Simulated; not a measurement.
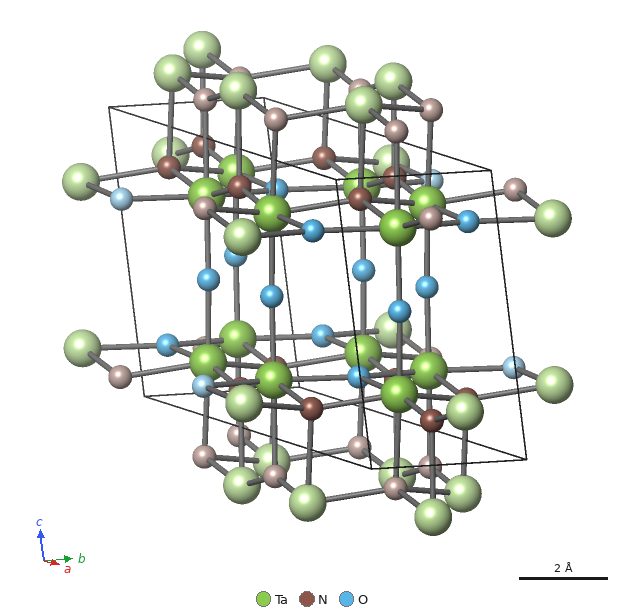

The figure gives a ball-and-stick picture of the atoms, viewed slightly off an axis. One conventional unit cell is framed, with atoms on its boundary repeated. Every bond is drawn to its end, so some atoms lie outside the box, in fainter colours.

TaNO, space group C2/m (No. 12), a = 13.062 Å, b = 3.857 Å, c = 6.722 Å, α = 90.00°, β = 107.68°, γ = 90.00°. Its origin is a structure listed in the Materials Project. Earlier steps of the study, as a rule a relaxation of our own, may have changed the cell and positions, so they can lie some per cent off the listed ones. A calculation with the program used it as input.

This one geometry was computed with an electronic-structure code (DFT, plane waves, PAW) at five levels of theory: PBE0, r2SCAN, PBE, PBE with spin-orbit coupling and HSE06. It was relaxed beforehand with r2SCAN.

### Which level gives the highest pressure at this volume, and what does that say about its equilibrium volume?

Highest: PBE (4.7 GPa) and PBE with spin-orbit coupling (4.4 GPa), which points to the largest equilibrium volume. Lowest, with the smallest volume: PBE0 (-1.1 GPa) and HSE06 (-1.1 GPa). Levels within 0.5 GPa of each other can't be told apart.

### How does the band gap change with the level of theory?

PBE with spin-orbit coupling: a gap of 2.28 eV, indirect; PBE: a gap of 2.29 eV, indirect; r2SCAN: a gap of 2.64 eV, indirect; HSE06: a gap of 3.40 eV, indirect; PBE0: a gap of 4.12 eV, indirect.

### Collect the results in a table.

| level | cutoff (eV) | k-mesh of the run's cell | gap (eV) | pressure (GPa) |
| --- | --- | --- | --- | --- |
| PBE0 | 420 | 4×4×2 | 4.12 | -1.1 |
| r2SCAN | 500 | 8×8×4 | 2.64 | 0.0 |
| PBE | 420 | 8×8×4 | 2.29 | 4.7 |
| PBE with spin-orbit coupling | 420 | 8×8×4 | 2.28 | 4.4 |
| HSE06 | 420 | 4×4×2 | 3.40 | -1.1 |

Gaps are taken on the k-mesh, the band path or extra points of each run.

Run times: 5 timed runs behind this (inputs of 12 atoms) took 17 to 69 s of wall time each (median 21 s), on one NVIDIA H100 GPU, with 2 threads of AMD EPYC 7R13 (Zen 3). Of these: r2SCAN single point, 17 s; PBE band structure, 18 s; PBE0 single point, 47 s; HSE06 single point, 69 s. Each time covers all that its run computed. The hosts were shared with other jobs. The program was a development build.
